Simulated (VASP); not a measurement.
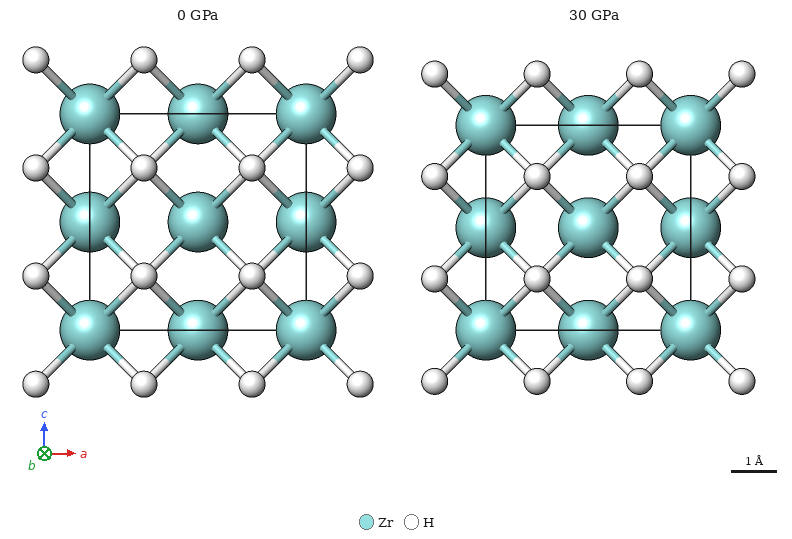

Solid ZrH₂ (set up in Fm-3m), relaxed (cell and atoms) at several target pressures. The picture shows the first and the last member. The picture is a ball-and-stick view of the conventional cell (4 times the calculation's cell), seen along the b axis. Lengths and directions refer to the drawn axes.

Computed with VASP 6.6.1: PBE, VASP PAW PBE potentials, recommended. Settings: plane-wave cutoff 600 eV; k-point mesh 10 × 10 × 10; occupations fermi-dirac; smearing width 0.05 eV; no spin polarisation.

```
pressure (GPa)  volume (Å³/atom)  a (Å)
             0             9.264  4.808
             2                 ?      ?
             5             8.951  4.754
            10             8.679  4.705
            20             8.234  4.623
            30             7.876  4.555
```

**Estimate the missing row from the others, and compare with the calculation.**

Murnaghan's form V = V₀(1 + B′P/B₀)^(−1/B′), with V₀ = 9.264 Å³ from the row at zero pressure, fits the other rows with B₀ = 136 GPa and B′ = 3.58 (largest miss 0.002 Å³). At 2 GPa it gives 9.264 × (1 + 3.58 × 2/136)^(−1/3.58) = 9.132 Å³ per atom. The calculation gives 9.135 Å³/atom (a = 4.786 Å). The estimate is 0.003 Å³/atom too low. From the first member to the last: Zr–Zr 3.400 → 3.221 Å, H–Zr 2.082 → 1.972 Å.

The whole series:

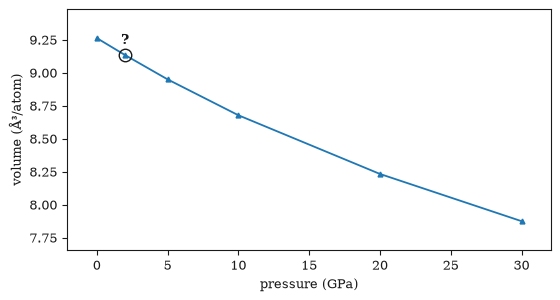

Timing: 6 timed runs behind this (PBE cell relaxation; inputs of 3 atoms) needed 1.9 to 5.1 min of wall time each (median 2.9 min), on one MPI rank of Intel Xeon Platinum 8259CL (Skylake/Cascade Lake). Launch command: `mpirun -np 1 vasp_std > vasp.out`. The hosts were shared with other jobs, which can slow a run.
